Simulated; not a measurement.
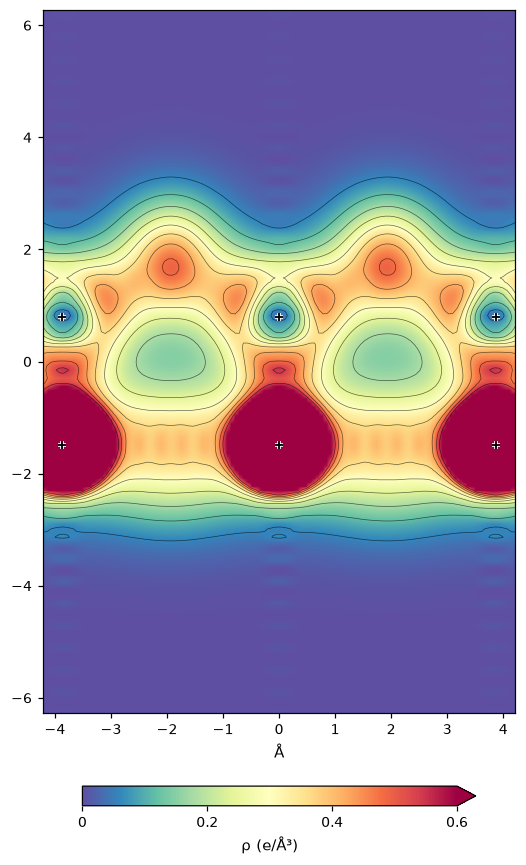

The valence pseudo-density on a plane through atoms (crosses mark nuclei in the plane).

The calculation used an electronic-structure code, DFT PBE, scalar-relativistic, plane waves, PAW.

Candidates:
A. CoSi2 (slab), a = 3.87 Å, b = 3.87 Å, c = 28.90 Å, α = 90.00°, β = 90.00°, γ = 120.00°. Not relaxed (largest force component 0.5 eV/Å); computed without spin polarisation.
B. GaAs, a = 4.05 Å, b = 4.05 Å, c = 6.67 Å, α = 90.00°, β = 90.00°, γ = 120.00°. Space group P6₃mc; a structure from a database of computed crystals, not necessarily the ambient phase.

Which system is this?

Answer. Candidate A: CoSi2 on the (100) plane of the calculation cell, a cut from vacuum to vacuum, which holds Co and Si. Co–Si (2.28 Å): ρ is about 0.51 e/Å³ halfway.

Time and hardware: of two timed runs behind this, the shorter needed 3.8 s of wall time and the longer 1.7 min, on 1 to 4 threads of Arm Neoverse V1 or Intel Xeon Platinum 8488C (Sapphire Rapids). Shared hosts; development build.
